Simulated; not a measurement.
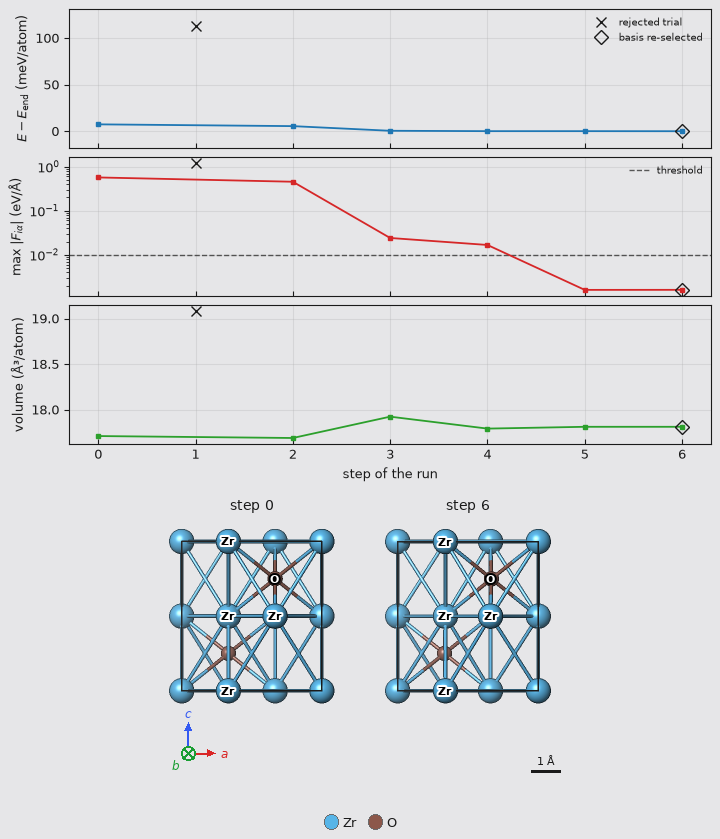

First and last geometry of a relaxation of solid Zr$_{3}$O (set up in P6_322), with the history of the run. The picture is a ball-and-stick view of the cell of the calculation, seen along the b axis.

Case: dispersion relaxed: r2SCAN, rVV10.

These are results of DFT r2SCAN+rVV10, scalar-relativistic, plane waves, PAW, not measurements. Settings: plane-wave cutoff 500 eV; k-point mesh 6 × 6 × 8; occupations gaussian; smearing width 0.1 eV; no spin polarisation; cell and atoms relaxed; force threshold 0.01 eV/Å; at most 60 steps.

Question: Read the history and describe the run.

Answer: It converged. The energy falls by 7.4 meV per atom in 4 accepted moves (6 points after the start). Largest force component: 0.57 eV/Å at the start, 0.0016 eV/Å at the end. The pressure goes from 0.12 to 0.00 GPa. The line search rejected the trial step at point 1 of the run, counted from 0. At 1 point the geometry stayed and the basis and grid were re-selected for the new cell (energy shift of 0.1 meV per atom at most each time). The largest moves relative to the cell, 0.035 Å, are those of Zr atoms. O stays in place. The drawn cell changes as follows: a = b 5.617 → 5.636 Å (+0.3 %), c 5.185 → 5.180 Å (−0.1 %); the volume changes by +0.6 %. Some distances before and after: Zr–Zr 3.243 → 3.314 Å, Zr–Zr 3.198 → 3.159 Å, Zr–Zr 3.198 → 3.220 Å, Zr–Zr 3.243 → 3.224 Å. The space group stays P6_322 (No. 182). The run took 3.5 min on 2 threads of Intel(R) Xeon(R) Processor @ 2.70GHz, on a shared host, peak memory 0.97 GiB.
